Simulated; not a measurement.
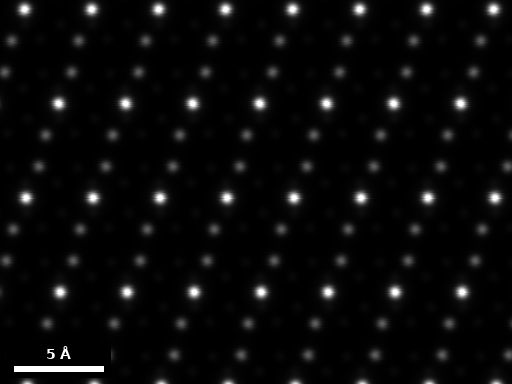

Dark-field STEM-like image of Rb2HfF6. Simulation: incoherent imaging, intensity Z^1.7 per atom, probe width 0.50 Å, thin sample. The probe carries 25 % of its weight in a tail 2.5 times as wide. A slight drift was added.

Question: Give the net of the columns and its spacings.

Answer: The pattern repeats on an oblique net of 3.8 × 5.6 Å with an angle of 110°.

Question: Which plane group does this projection have?

Answer: p2: twofold rotation points, no mirror or glide lines.

The crystal is Rb2HfF6 (P-3m1, No. 164) seen along [101]. Structure used: the geometry relaxed with DFT, PAW plane waves, r2scan.

Time and hardware: the run behind this took 1.9 min of wall time on 2 threads of Intel Xeon Platinum 8259CL (Skylake/Cascade Lake). Shared host; development build.
